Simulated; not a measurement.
```
Sb
1.0
     3.06903    0.00000    0.00000
     0.00000    3.06903    0.00000
     0.00000    0.00000    5.05728
Sb
2
Direct
  0.00000 0.00000 0.00000
  0.50000 0.50000 0.50000
```

Space group I4/mmm; computed pressure about 8 GPa in this cell; computed without spin polarisation.

All numbers below come from an electronic-structure code, DFT, PBEsol, PAW with the program's default frozen-core files, scalar-relativistic.

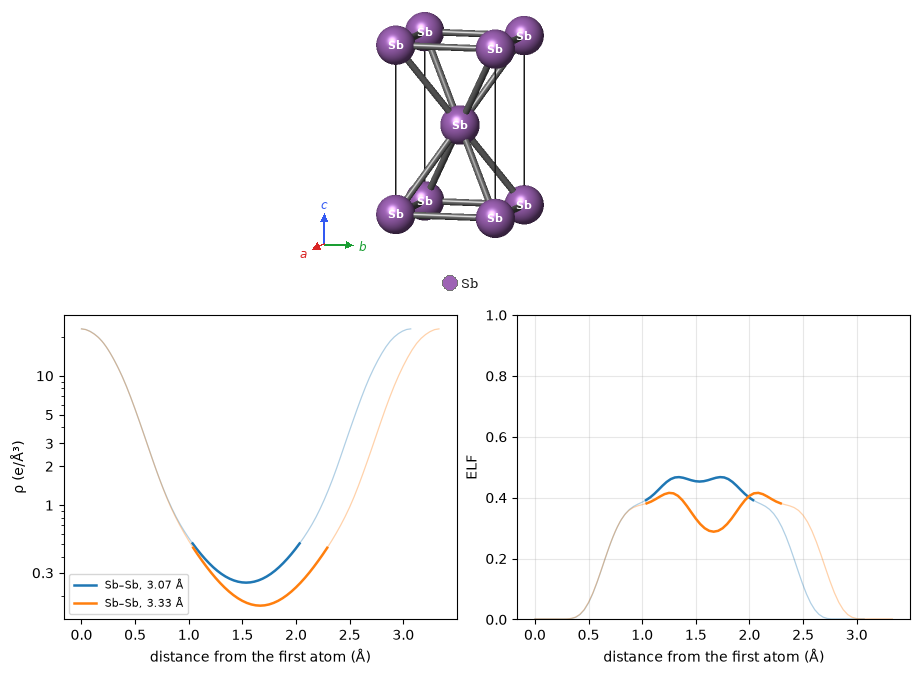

Sb. Valence electron density and ELF along straight lines between neighbouring atoms. Thin, pale parts lie inside the atomic spheres. The structure is drawn too.

In a PAW calculation such maps are meaningful between the atoms, not at the nuclei.

Compare the contacts.

Sb–Sb (3.07 Å): ρ at the midpoint is about 0.25 e/Å³; the ELF is about 0.45 at the midpoint.
Sb–Sb (3.33 Å): ρ at the midpoint is about 0.17 e/Å³; the ELF is about 0.30 at the midpoint; no shared electron pair shows on this line.

The run behind this took 13 s (wall time) on one thread of Arm Neoverse V2, with a peak memory of 0.46 GiB. The host was shared, so the time is rough. The program was a development build.
